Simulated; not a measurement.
**BP: density, localisation and related maps**

Input file:

```
crystal:
  lattice:
    - [-3.1997435156, 5.5421183402, -5.3056159553]
    - [6.3994870312, 1.0e-10, -5.3056159553]
    - [-3.1997435155, -5.5421183402, -5.3056159553]
  atoms:
    - { symbol: B, position: [0.9998736283, 0.166540295, 0.3332069617] }
    - { symbol: B, position: [0.666540295, 0.3332069617, 0.4998736283] }
    - { symbol: B, position: [0.3332069617, 0.9998736283, 0.166540295] }
    - { symbol: B, position: [0.166540295, 0.8332069617, 0.4998736283] }
    - { symbol: B, position: [0.8332069617, 0.4998736283, 0.166540295] }
    - { symbol: B, position: [0.4998736283, 0.666540295, 0.3332069617] }
    - { symbol: B, position: [0.166540295, 0.3332069617, 0.9998736283] }
    - { symbol: B, position: [0.8332069617, 0.9998736283, 0.666540295] }
    - { symbol: B, position: [0.4998736283, 0.166540295, 0.8332069617] }
    - { symbol: B, position: [0.9998736283, 0.666540295, 0.8332069617] }
    - { symbol: B, position: [0.666540295, 0.8332069617, 0.9998736283] }
    - { symbol: B, position: [0.3332069617, 0.4998736283, 0.666540295] }
    - { symbol: B, position: [0.3332069617, 0.166540295, 0.4998736283] }
    - { symbol: B, position: [0.9998736283, 0.3332069617, 0.666540295] }
    - { symbol: B, position: [0.666540295, 0.9998736283, 0.3332069617] }
    - { symbol: B, position: [0.4998736283, 0.8332069617, 0.666540295] }
    - { symbol: B, position: [0.166540295, 0.4998736283, 0.3332069617] }
    - { symbol: B, position: [0.8332069617, 0.666540295, 0.4998736283] }
    - { symbol: B, position: [0.4998736283, 0.3332069617, 0.166540295] }
    - { symbol: B, position: [0.166540295, 0.9998736283, 0.8332069617] }
    - { symbol: B, position: [0.8332069617, 0.166540295, 0.9998736283] }
    - { symbol: B, position: [0.3332069617, 0.666540295, 0.9998736283] }
    - { symbol: B, position: [0.9998736283, 0.8332069617, 0.166540295] }
    - { symbol: B, position: [0.666540295, 0.4998736283, 0.8332069617] }
    - { symbol: P, position: [0.8751263717, 0.0417930383, 0.208459705] }
    - { symbol: P, position: [0.5417930383, 0.208459705, 0.3751263717] }
    - { symbol: P, position: [0.208459705, 0.8751263717, 0.0417930383] }
    - { symbol: P, position: [0.0417930383, 0.708459705, 0.3751263717] }
    - { symbol: P, position: [0.708459705, 0.3751263717, 0.0417930383] }
    - { symbol: P, position: [0.3751263717, 0.5417930383, 0.208459705] }
    - { symbol: P, position: [0.0417930383, 0.208459705, 0.8751263717] }
    - { symbol: P, position: [0.708459705, 0.8751263717, 0.5417930383] }
    - { symbol: P, position: [0.3751263717, 0.0417930383, 0.708459705] }
    - { symbol: P, position: [0.8751263717, 0.5417930383, 0.708459705] }
    - { symbol: P, position: [0.5417930383, 0.708459705, 0.8751263717] }
    - { symbol: P, position: [0.208459705, 0.3751263717, 0.5417930383] }
    - { symbol: P, position: [0.208459705, 0.0417930383, 0.3751263717] }
    - { symbol: P, position: [0.8751263717, 0.208459705, 0.5417930383] }
    - { symbol: P, position: [0.5417930383, 0.8751263717, 0.208459705] }
    - { symbol: P, position: [0.3751263717, 0.708459705, 0.5417930383] }
    - { symbol: P, position: [0.0417930383, 0.3751263717, 0.208459705] }
    - { symbol: P, position: [0.708459705, 0.5417930383, 0.3751263717] }
    - { symbol: P, position: [0.3751263717, 0.208459705, 0.0417930383] }
    - { symbol: P, position: [0.0417930383, 0.8751263717, 0.708459705] }
    - { symbol: P, position: [0.708459705, 0.0417930383, 0.8751263717] }
    - { symbol: P, position: [0.208459705, 0.5417930383, 0.8751263717] }
    - { symbol: P, position: [0.8751263717, 0.708459705, 0.0417930383] }
    - { symbol: P, position: [0.5417930383, 0.3751263717, 0.708459705] }
basis:
  ecutwfc: 420
  xc_grid: 2
kpoints:
  mp_grid: { grid: [2, 2, 2], shift: [0.0, 0.0, 0.0] }
hamiltonian:
  xc: pbe
scf:
  occupations: { method: gaussian, width: 0.01 }
output:
  forces: true
  stress: true
  eigenvalues: true
  write_density: true
  write_potential: true
  elf: true
  volumetric_format: npy
```

Run with:

```sh
dft run input.yaml --threads 4 --pin off --max-ram 8192MiB --backend cpu --events-out ev --progress --plain --runs-dir out
```

Space group P6₃mc; a cell that goes back to a database of computed crystals (as listed there, or changed since), not necessarily the ambient phase.

All numbers below come from an electronic-structure code, DFT PBE, scalar-relativistic, plane waves, PAW.

Core electrons are frozen (PAW), and the valence fields are smoothed inside the atomic spheres.

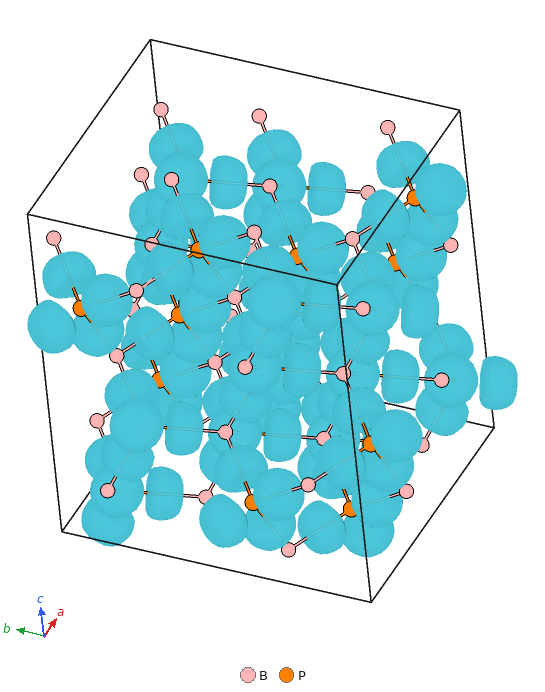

Figure 1. Isosurface of the ELF at 0.75 (cyan), seen at an oblique angle. Only the valence region is drawn (cores and ρ < 0.01 e/Å³ removed). Sticks mark near contacts.

**Where are the electrons localised?**

The surface consists of 96 regions between bonded B–P atoms (shared pairs), counted in one cell of 48 atoms. Any copies at cell faces, edges or corners count once. Profiles from the grid: B–P (1.96 Å): the ELF peaks at about 0.95 between the atoms; a shared electron pair.

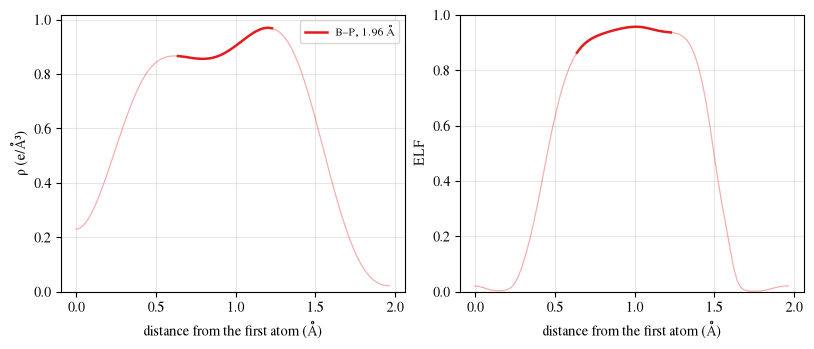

Figure 2. Valence charge density (pseudo) and ELF along straight lines between neighbouring atoms. Thin, pale parts lie inside the atomic spheres.

**What kind of bonding do the profiles show?**

B–P (1.96 Å): ρ at the midpoint is about 0.9 e/Å³; the ELF peaks at about 0.95 between the atoms, as expected for a shared electron pair.

**Does the calculation make it a metal, or give it a gap?**

It is gapped, with a Kohn–Sham gap of 1.2 eV at the computed k-points (the band edges may lie off the mesh, which would make the gap smaller).

Cost: a run of the PBE single point behind this (48 atoms in its input) took 4.1 s of wall time on 4 threads of Intel Xeon 6975P-C (Granite Rapids), with a peak memory of 1.9 GiB. The host was shared, and the program was a development build.
